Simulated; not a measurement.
Consider TlF.

Space group Aem2; the calculation finds a residual pressure of about −2 GPa at this fixed cell. Spin-orbit coupling, left out here, splits and shifts the levels of such heavy elements, by tenths of an eV up to several eV. The cell comes from a database of computed structures, not from a measurement.

```
Tl F
1.0
     6.31616    0.00000    0.00000
     0.00000    5.41621    0.00000
     0.00000    0.00000    5.47494
Tl F
4 4
Direct
  0.25352 0.25000 0.22018
  0.25352 0.75000 0.72018
  0.74648 0.75000 0.22018
  0.74648 0.25000 0.72018
  0.64744 0.25000 0.19782
  0.64744 0.75000 0.69782
  0.35256 0.75000 0.19782
  0.35256 0.25000 0.69782
```

The calculation used an electronic-structure code, DFT r2SCAN, scalar-relativistic, plane waves, PAW.

What makes up the frontier states of this crystal?

Answer. It is gapped, with a Kohn–Sham gap of 3.5 eV on the k-point mesh.
- The top of the valence band: F 2p (45 %) and Tl 6s (45 %) by Löwdin projection on a minimal orbital set; in space Tl about 50 % and F about 50 %.
- The bottom of the conduction band: Tl 6p (85 %) by Löwdin projection on a minimal orbital set; in space Tl about 80 % and F about 20 %.

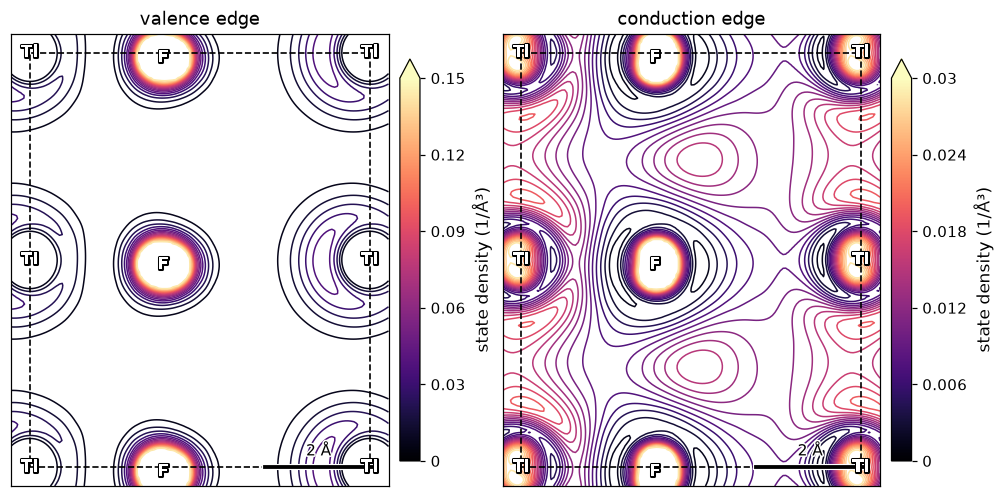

Computed densities of these states (windows −0.6 to 0.0 eV and +3.5 to +4.1 eV about the valence-band maximum) on the (011̄) plane of the conventional cell.

Core electrons are frozen (PAW), so the fields are smoothed inside the atomic spheres.

Of two timed runs behind this (inputs of 4 atoms), the shorter took 13 s of wall time and the longer 35 s, on one thread of Intel Xeon 6975P-C (Granite Rapids). Launch command: `dft run input.yaml --threads 1 --pin off --max-ram 2560MiB --backend cpu --events-out ev --progress --plain --runs-dir out`. The hosts were shared, and the program was a development build.
